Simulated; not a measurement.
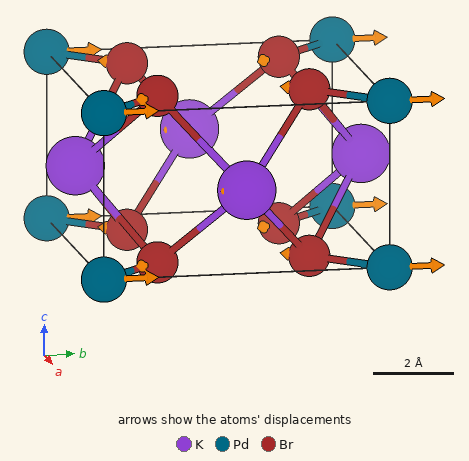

One vibrational mode of crystalline K₂PdBr₄ at the zone centre. Displacements are drawn as orange arrows; their common scale and sign are arbitrary. A ball-and-stick model of the cell of the calculation, seen slightly off an axis.

These are results of an electronic-structure code, DFT PBEsol, scalar-relativistic, plane waves, PAW, not measurements.

Input
```yaml
crystal:
  lattice:
    - [7.3424244571, 0.0, 0.0]
    - [0.0, 7.3424244571, 0.0]
    - [0.0, 0.0, 4.2955416361]
  atoms:
    - { symbol: K, position: [0.5, 0.0, 0.5] }
    - { symbol: K, position: [0.0, 0.5, 0.5] }
    - { symbol: Pd, position: [0.0, 0.0, 0.0] }
    - { symbol: Br, position: [0.234207815, 0.234207815, 0.0] }
    - { symbol: Br, position: [0.765792185, 0.234207815, 0.0] }
    - { symbol: Br, position: [0.765792185, 0.765792185, 0.0] }
    - { symbol: Br, position: [0.234207815, 0.765792185, 0.0] }
basis:
  ecutwfc: 420
kpoints:
  mp_grid: { grid: [4, 4, 6] }
hamiltonian:
  xc: pbesol
scf:
  occupations: { method: gaussian, width: 0.05 }
output:
  eigenvalues: true
phonons:
  method: fd
  supercell: [1, 1, 1]
  amplitude: 0.02
  eigenvectors: true
  dielectric: false
```

Launched with:
```bash
dft run input.yaml --threads 2 --pin off --max-ram 5120MiB --backend cpu --events-out ev --progress --plain --runs-dir out
```

Frequencies are those without the non-analytic (LO–TO) term.

Give the symmetry, activity and frequency of this mode.

This is the E_u mode (doubly degenerate; one member of the set is drawn) at 258 cm⁻¹, the highest optical level, infrared-active by symmetry. It stretches the shortest Br–Pd bonds (2.43 Å); the kinetic energy is shared as Pd 65 %, Br 35 %.

The PBEsol phonon run behind this took 62 s on 2 threads of Arm Neoverse V2, with a peak memory of 0.7 GiB. The host was shared, and the program was a development build.
